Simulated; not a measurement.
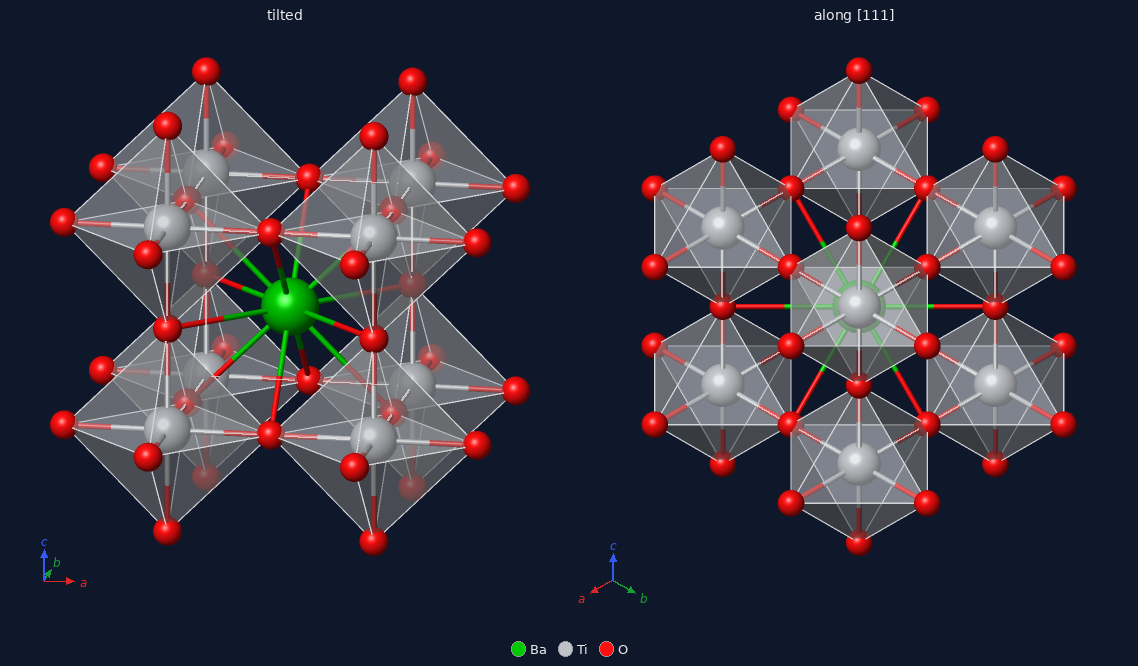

Figure: polyhedral view slightly off an axis and along [111]. Atoms at the boundary of the conventional unit cell (the box) are drawn once for each face, edge or corner they touch. Some neighbours outside the box are added.

The structure is one of BaTiO3. The structure has Pm-3m (No. 221) symmetry and a primitive cubic lattice. It adopts the structure known as cubic perovskite. Cell content 1 Ba, 1 Ti, 3 O; Z = 1. The polyhedra are TiO6 octahedra; they share corners. Ba bonds to twelve O in a cuboctahedral arrangement. Ti is linked to six O in an octahedral arrangement. Each O has four Ba and two Ti in a distorted octahedral arrangement. The bonds build a three-dimensional framework.

Origin of the cell: a structure listed in the Materials Project. It was relaxed with DFT r2SCAN, scalar-relativistic, plane waves, PAW under a constraint or pressure on the cell, so some stress remains.

At this level of theory the cell isn't at rest (compressed, at 90 GPa), so its distances can differ from those at equilibrium, the more so the softer the solid.

Time and hardware: the run behind this (5 atoms in its input) took 21 s on one thread of AMD EPYC 7R32 (Zen 2), with a peak memory of 0.53 GiB. Launch command: `dft run input.yaml --threads 1 --pin off --max-ram 2560MiB --backend cpu --events-out ev --progress --plain --runs-dir out`. The host was shared, and the program was a development build.
